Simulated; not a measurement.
# SnP: single points about a listed cell

How do energy, forces, pressure and gap of SnP change under random distortions, swapped elements, distortions that keep the symmetry, other functionals? Each case is one self-consistent run.

Program: an electronic-structure code. Level of theory: DFT PBE, scalar-relativistic, plane waves, PAW. These are calculated values, not measurements.

### 1 The starting structure

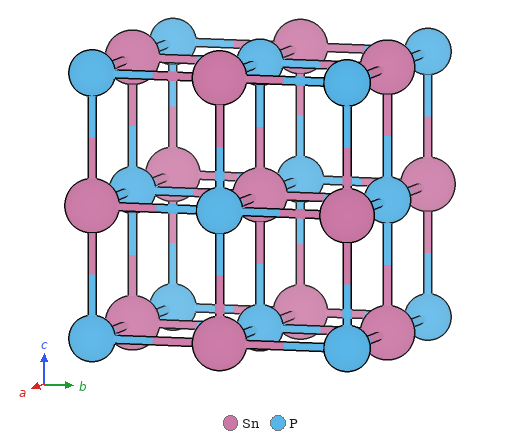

Start, viewed slightly off an axis; tin pink, phosphorus blue. Atoms on the faces are drawn again on the opposite ones. The cell drawn here is the conventional one.

As a file:

```xyz
2
Lattice="0.0000 2.7793 2.7793 2.7793 0.0000 2.7793 2.7793 2.7793 0.0000" Properties=species:S:1:pos:R:3 pbc="T T T"
Sn    2.7793    2.7793    2.7793
P     0.0000    0.0000    0.0000
```

The structure comes from the Materials Project (structure only).

### 2 One element swapped, cell strained: P → As, first probe

Against the listed cell: As takes all sites of P, and lengths are scaled by 1.029 as a first guess of the size; strain xx, yy, zz, yz, xz, xy = +2.4, +2.4, +2.4, +0.0, +0.0, +0.0 %.

input.yaml reads:

```yaml
crystal:
  lattice:
    - [0.0, 2.9288242407, 2.9288242407]
    - [2.9288242407, 0.0, 2.9288242407]
    - [2.9288242407, 2.9288242407, 0.0]
  atoms:
    - { symbol: Sn, position: [0.5, 0.5, 0.5] }
    - { symbol: As, position: [0.0, 0.0, 0.0] }
basis:
  ecutwfc: 420
kpoints:
  mp_grid: { grid: [6, 6, 6] }
hamiltonian:
  xc: pbe
scf:
  occupations: { method: gaussian, width: 0.1 }
output:
  forces: true
  stress: true
  eigenvalues: true
```

What it wrote, shortened:

```text
Warning: RAYON_NUM_THREADS=1 ignored (pool sized by the plan → 1); use --threads N
[...]
Pseudopotentials: kind: paw
Pseudopotential: Sn, paw, valence charge 14, recommended cutoff 420 eV (normal), Sn.paw
Pseudopotential: As, paw, valence charge 15, recommended cutoff 420 eV (normal), As.paw
Functional definition: PBE
[...]
Crystal: 2 atoms, lattice volume = 50.247 Å³
Basis set: ecut = 420 eV, 941 PW (Γ), exchange–correlation on 60×60×60 points (8 copies of the dense FFT grid, shifted against one another)
Bands: 19, of which v1, the nominal top of the filled ones, is band 15 counted from 1 (14 counted from 0)
Symmetry: 48 space group operations
Space group: Fm-3m (ITA 225), of the structure as read, at distance tolerance 3.7e-5 Å
k-points: 16 of 216
[...]
SCF iter   1: F=—  HF=-10880.417374 eV  |F-HF|=—  |Δ(HF+E_count)|=         —  Δρ=1.85e-3  dr2=3.33e-3  ethr=1.77e-3  ⟨swp⟩=5.9  Hψ=1462  notcnv=0
[...]
SCF iter   7: F=-10880.415605 eV  HF=-10880.415605 eV  |F-HF|=3.39e-8  |Δ(HF+E_count)|=   2.19e-8  Δρ=5.81e-6  dr2=1.41e-8  ethr=3.45e-10  ⟨swp⟩=6.8  Hψ=1456  notcnv=0
[...]
SCF converged after 7 iterations
Free energy (F): -10880.415605 eV
[...]
E sigma→0 (E₀):  -10880.412016 eV
Entropy (-TS):   -0.007179 eV (-3.589 meV/atom)
Fermi energy:    9.713627 eV
[...]
--- Forces (eV/Å), atoms counted from 1 ---
  atom   1  Sn     0.00000000    -0.00000000    -0.00000000
  atom   2  As    -0.00000000     0.00000000     0.00000000
[...]
--- Stress (GPa, compression-positive) ---
       -1.716425       0.000000       0.000000
        0.000000      -1.716425      -0.000000
       -0.000000      -0.000000      -1.716425
  P = ⅓ Tr σ = -1.7164 GPa (-17.164 kbar)
--- Band table (eV; the first three rows and the last of 16) ---
  k-point 0: bands = ["-25.4678", "-25.4678", "-25.4633", "-25.4633", "-25.4633", "-11.4908", "-11.4908", "-11.4857", "-11.4857", "-11.4857", "-2.6426", "6.9018", "9.0086", "9.0086", "9.0086", "15.2117", "15.2117", "15.2117", "16.0757"]
[...]
```

It took 1 s on 1 thread of an x86-64 CPU, shared host; peak memory 0.39 GiB.

### 3 Substitution of an element, cell strained: P → As

Changes to input.yaml since step 2:

```diff
@@ -11,3 +11,3 @@
 kpoints:
-  mp_grid: { grid: [6, 6, 6] }
+  mp_grid: { grid: [12, 12, 12] }
 hamiltonian:
```

What it wrote, shortened:

```text
Warning: RAYON_NUM_THREADS=1 ignored (pool sized by the plan → 1); use --threads N
[...]
[... 4 set-up lines as earlier in the session ...]
[...]
Crystal: 2 atoms, lattice volume = 50.247 Å³
Basis set: ecut = 420 eV, 941 PW (Γ), exchange–correlation on 60×60×60 points (8 copies of the dense FFT grid, shifted against one another)
Bands: 19, of which v1, the nominal top of the filled ones, is band 15 counted from 1 (14 counted from 0)
[... 2 set-up lines as earlier in the session ...]
k-points: 72 of 1728
[...]
SCF iter   1: F=—  HF=-10880.470544 eV  |F-HF|=—  |Δ(HF+E_count)|=         —  Δρ=1.18e-3  dr2=1.12e-3  ethr=1.77e-3  ⟨swp⟩=5.8  Hψ=6625  notcnv=0
[...]
SCF iter   7: F=-10880.469471 eV  HF=-10880.469471 eV  |F-HF|=1.21e-8  |Δ(HF+E_count)|=   1.78e-7  Δρ=6.21e-6  dr2=2.30e-8  ethr=3.45e-10  ⟨swp⟩=3.8  Hψ=5831  notcnv=0
[...]
SCF converged after 7 iterations
Free energy (F): -10880.469471 eV
[...]
E sigma→0 (E₀):  -10880.468252 eV
Entropy (-TS):   -0.002439 eV (-1.219 meV/atom)
Fermi energy:    9.998347 eV
[...]
--- Forces (eV/Å), atoms counted from 1 ---
  atom   1  Sn     0.00000000     0.00000000     0.00000000
  atom   2  As    -0.00000000     0.00000000    -0.00000000
[...]
--- Stress (GPa, compression-positive) ---
       -1.634719       0.000000      -0.000000
        0.000000      -1.634719       0.000000
       -0.000000       0.000000      -1.634719
  P = ⅓ Tr σ = -1.6347 GPa (-16.347 kbar)
--- Band table (eV; the first three rows and the last of 72) ---
  k-point 0: bands = ["-25.4277", "-25.4277", "-25.4232", "-25.4232", "-25.4232", "-11.5109", "-11.5109", "-11.5059", "-11.5059", "-11.5059", "-2.6341", "6.9048", "9.0179", "9.0179", "9.0179", "15.2093", "15.2093", "15.2093", "16.0765"]
[...]
```

It took 3.1 s on 1 thread of an x86-64 CPU, shared host; peak memory 0.44 GiB.

### 4 A distortion that keeps the symmetry

Against the listed cell: strain xx, yy, zz, yz, xz, xy = +5.0, +5.0, +5.0, +0.0, +0.0, +0.0 %.

input.yaml reads:

```yaml
crystal:
  lattice:
    - [0.0, 2.9171636368, 2.9171636368]
    - [2.9171636368, 0.0, 2.9171636368]
    - [2.9171636368, 2.9171636368, 0.0]
  atoms:
    - { symbol: Sn, position: [0.5, 0.5, 0.5] }
    - { symbol: P, position: [0.0, 0.0, 0.0] }
basis:
  ecutwfc: 420
kpoints:
  mp_grid: { grid: [14, 14, 14] }
hamiltonian:
  xc: pbe
scf:
  occupations: { method: gaussian, width: 0.1 }
output:
  forces: true
  stress: true
  eigenvalues: true
```

What it wrote, shortened:

```text
Warning: RAYON_NUM_THREADS=1 ignored (pool sized by the plan → 1); use --threads N
[...]
[... 2 set-up lines as earlier in the session ...]
Pseudopotential: P, paw, valence charge 5, recommended cutoff 420 eV (normal), P.paw
[... 1 set-up line as earlier in the session ...]
[...]
Crystal: 2 atoms, lattice volume = 49.649 Å³
Basis set: ecut = 420 eV, 941 PW (Γ), exchange–correlation on 60×60×60 points (8 copies of the dense FFT grid, shifted against one another)
Bands: 14, of which v1, the nominal top of the filled ones, is band 10 counted from 1 (9 counted from 0)
[... 2 set-up lines as earlier in the session ...]
k-points: 104 of 2744
[...]
SCF iter   1: F=—  HF=-6779.789957 eV  |F-HF|=—  |Δ(HF+E_count)|=         —  Δρ=1.26e-3  dr2=1.58e-3  ethr=1.77e-3  ⟨swp⟩=6.2  Hψ=8755  notcnv=0
[...]
SCF iter   6: F=-6779.788387 eV  HF=-6779.788387 eV  |F-HF|=1.22e-8  |Δ(HF+E_count)|=   5.16e-7  Δρ=9.82e-6  dr2=6.76e-8  ethr=5.26e-10  ⟨swp⟩=6.3  Hψ=8093  notcnv=0
[...]
SCF converged after 6 iterations
Free energy (F): -6779.788387 eV
[...]
E sigma→0 (E₀):  -6779.787315 eV
Entropy (-TS):   -0.002143 eV (-1.072 meV/atom)
Fermi energy:    8.116364 eV
[...]
--- Forces (eV/Å), atoms counted from 1 ---
  atom   1  Sn     0.00000000     0.00000000    -0.00000000
  atom   2  P     -0.00000000     0.00000000    -0.00000000
[...]
--- Stress (GPa, compression-positive) ---
       -6.934820       0.000000      -0.000000
       -0.000000      -6.934820       0.000000
        0.000000      -0.000000      -6.934820
  P = ⅓ Tr σ = -6.9348 GPa (-69.348 kbar)
--- Band table (eV; the first three rows and the last of 104) ---
  k-point 0: bands = ["-13.2697", "-13.2697", "-13.2697", "-13.2692", "-13.2692", "-3.8197", "5.4219", "7.1498", "7.1498", "7.1498", "13.5136", "13.5136", "13.5136", "14.1097"]
[...]
```

It took 3.2 s on 1 thread of an x86-64 CPU, shared host; peak memory 0.44 GiB.

### 5 Another functional, on a distorted cell: r2SCAN

Against the listed cell: strain xx, yy, zz, yz, xz, xy = +4.9, +4.9, +4.9, +0.0, +0.0, +0.0 %.

input.yaml reads:

```yaml
crystal:
  lattice:
    - [0.0, 2.9159129354, 2.9159129354]
    - [2.9159129354, 0.0, 2.9159129354]
    - [2.9159129354, 2.9159129354, 0.0]
  atoms:
    - { symbol: Sn, position: [0.5, 0.5, 0.5] }
    - { symbol: P, position: [0.0, 0.0, 0.0] }
basis:
  ecutwfc: 500
kpoints:
  mp_grid: { grid: [14, 14, 14] }
hamiltonian:
  xc: r2scan
scf:
  occupations: { method: gaussian, width: 0.1 }
output:
  forces: true
  stress: true
  eigenvalues: true
```

What it wrote, shortened:

```text
Warning: RAYON_NUM_THREADS=1 ignored (pool sized by the plan → 1); use --threads N
[...]
[... 1 set-up line as earlier in the session ...]
Pseudopotential: Sn, paw, valence charge 14, recommended cutoff 500 eV (meta_gga), Sn.paw
Pseudopotential: P, paw, valence charge 5, recommended cutoff 500 eV (meta_gga), P.paw
Functional definition: r2SCAN
[...]
Crystal: 2 atoms, lattice volume = 49.585 Å³
Basis set: ecut = 500 eV, 1243 PW (Γ), exchange–correlation on 128×128×128 points (64 copies of the dense FFT grid, shifted against one another)
Bands: 14, of which v1, the nominal top of the filled ones, is band 10 counted from 1 (9 counted from 0)
[... 2 set-up lines as earlier in the session ...]
k-points: 104 of 2744
[...]
SCF iter   1: F=—  HF=-6797.590417 eV  |F-HF|=—  |Δ(HF+E_count)|=         —  Δρ=4.94e-3  dr2=7.38e-3  dr2_τ=1.44e-3  ethr=1.77e-3  ⟨swp⟩=5.9  Hψ=8766  notcnv=0
[...]
SCF iter   6: F=-6797.599423 eV  HF=-6797.599423 eV  |F-HF|=1.66e-9  |Δ(HF+E_count)|=   2.92e-8  Δρ=3.44e-6  dr2=3.42e-9  dr2_τ=4.02e-9  ethr=5.26e-10  ⟨swp⟩=8.9  Hψ=8286  notcnv=0
[...]
SCF converged after 6 iterations
Free energy (F): -6797.599423 eV
[...]
E sigma→0 (E₀):  -6797.598162 eV
Entropy (-TS):   -0.002523 eV (-1.261 meV/atom)
Fermi energy:    8.104225 eV
[...]
--- Forces (eV/Å), atoms counted from 1 ---
  atom   1  Sn     0.00000000    -0.00000000    -0.00000000
  atom   2  P     -0.00000000     0.00000000     0.00000000
[...]
--- Stress (GPa, compression-positive) ---
       -8.559678      -0.000000      -0.000000
       -0.000000      -8.559678       0.000000
       -0.000000       0.000000      -8.559678
  P = ⅓ Tr σ = -8.5597 GPa (-85.597 kbar)
--- Band table (eV; the first three rows and the last of 104) ---
  k-point 0: bands = ["-14.1017", "-14.1017", "-14.1005", "-14.1005", "-14.1005", "-4.4755", "5.5504", "6.9615", "6.9615", "6.9615", "13.7929", "13.7929", "13.7929", "14.4253"]
[...]
```

Wall time 7.5 s (1 thread of an x86-64 CPU, shared host); peak memory 0.6 GiB.

### 6 A random distortion, cell strained

What differs from the listed cell: strain xx, yy, zz, yz, xz, xy = +2.8, +1.0, -2.6, +0.1, +0.6, -1.0 %; atoms moved by 0.06 Å root mean square, at most 0.06 Å.

input.yaml reads:

```yaml
crystal:
  lattice:
    - [-0.0099222308, 2.8093531799, 2.7086856174]
    - [2.8739449566, -0.0257088612, 2.7244722478]
    - [2.8288919144, 2.7800867681, 0.019344181]
  atoms:
    - { symbol: Sn, position: [0.5069387068, 0.5046863705, 0.4813750502] }
    - { symbol: P, position: [-0.0069387068, -0.0046863705, 0.0186249498] }
basis:
  ecutwfc: 420
kpoints:
  mp_grid: { grid: [12, 12, 12] }
hamiltonian:
  xc: pbe
scf:
  occupations: { method: gaussian, width: 0.1 }
output:
  forces: true
  stress: true
  eigenvalues: true
```

What it wrote, shortened:

```text
Warning: RAYON_NUM_THREADS=1 ignored (pool sized by the plan → 1); use --threads N
[...]
[... 4 set-up lines as earlier in the session ...]
[...]
Crystal: 2 atoms, lattice volume = 43.410 Å³
Basis set: ecut = 420 eV, 861 PW (Γ), exchange–correlation on 54×54×54 points (8 copies of the dense FFT grid, shifted against one another)
Bands: 14, of which v1, the nominal top of the filled ones, is band 10 counted from 1 (9 counted from 0)
Symmetry: 1 space group operations
Space group: P1 (ITA 1), of the structure as read, at distance tolerance 3.5e-5 Å
k-points: 868 of 1728 (time reversal used)
[...]
SCF iter   1: F=—  HF=-6779.898388 eV  |F-HF|=—  |Δ(HF+E_count)|=         —  Δρ=1.16e-3  dr2=7.20e-4  ethr=1.77e-3  ⟨swp⟩=5.9  Hψ=74235  notcnv=0
[...]
SCF iter   6: F=-6779.897736 eV  HF=-6779.897736 eV  |F-HF|=1.37e-8  |Δ(HF+E_count)|=   1.20e-7  Δρ=7.24e-6  dr2=1.70e-8  ethr=5.26e-10  ⟨swp⟩=7.8  Hψ=59739  notcnv=0
[...]
SCF converged after 6 iterations
Free energy (F): -6779.897736 eV
[...]
E sigma→0 (E₀):  -6779.896492 eV
Entropy (-TS):   -0.002489 eV (-1.244 meV/atom)
Fermi energy:    10.147301 eV
[...]
--- Forces (eV/Å), atoms counted from 1 ---
  atom   1  Sn    -0.00838824     0.06442576    -0.25502838
  atom   2  P      0.00839825    -0.06442298     0.25503141
[...]
--- Stress (GPa, compression-positive) ---
       -1.724095       0.724962      -0.520679
        0.724962      -0.173254      -0.065216
       -0.520679      -0.065216       5.492226
  P = ⅓ Tr σ = 1.1983 GPa (11.983 kbar)
--- Band table (eV; the first three rows and the last of 868) ---
  k-point 0: bands = ["-11.4489", "-11.4456", "-11.4399", "-11.4369", "-11.4341", "-2.9793", "8.2869", "8.4457", "8.8757", "9.1999", "15.1865", "15.4435", "15.8059", "15.8947"]
[...]
```

Wall time 34 s (1 thread of an x86-64 CPU, shared host); peak memory 0.92 GiB.

### 7 Summary of results

```
step                                               case  energy (meV/atom)  pressure (GPa)  largest force (eV/Å)  gap on the mesh (eV)
   3  substitution of an element, cell strained: P → As                n/a            -1.6                  0.00                  0.00
   4               a distortion that keeps the symmetry               +0.0            -6.9                  0.00                  0.00
   5    another functional, on a distorted cell: r2SCAN                n/a            -8.6                  0.00                  0.00
   6                 a random distortion, cell strained             -54.6*             1.2                  0.26                  0.00
```

Energies are counted from step 4, with the smearing taken to zero; a star marks another k mesh, which can shift energies by itself, so starred rows don't rank against the others. Other atoms or functionals have another zero of energy (n/a). A gap of 0.00 means none on the mesh at this level.

Among the distorted cells of the listed formula and level the largest force, 0.26 eV/Å, comes in step 6, shared by 2 atoms. The distorted cells of the listed formula and level show no gap on the mesh.
